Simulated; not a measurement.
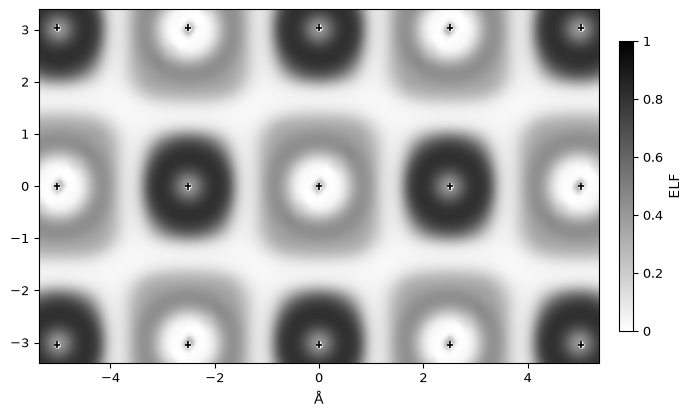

The electron localisation function on a plane through atoms (crosses mark nuclei in the plane).

Method: DFT LDA, scalar-relativistic, plane waves, PAW.

Candidates:
A. TlF, a = 5.02 Å, b = 5.33 Å, c = 6.08 Å, α = 90.00°, β = 90.00°, γ = 90.00°. Space group Fmmm; changed on purpose from its base cell (strain -0.0300 x Voigt [1, 1, 0, 0, 0, 0], atoms carried along).
B. HgF2, a = 5.54 Å, b = 5.54 Å, c = 5.54 Å, α = 90.00°, β = 90.00°, γ = 90.00°. Space group Fm-3m; computed pressure about −5 GPa in this cell.

Which system is this?

Candidate A: TlF on the (010) plane of the conventional cell, which holds Tl and F. Tl–F (2.51 Å): the ELF is about 0.15 at the midpoint: no shared electron pair shows on this line.

Cost: of two timed runs behind this (LDA single point; inputs of 2 to 3 atoms), the shorter took 2 s of wall time and the longer 3.8 s, on one thread of Arm Neoverse V1. The hosts were shared, and the program was a development build.
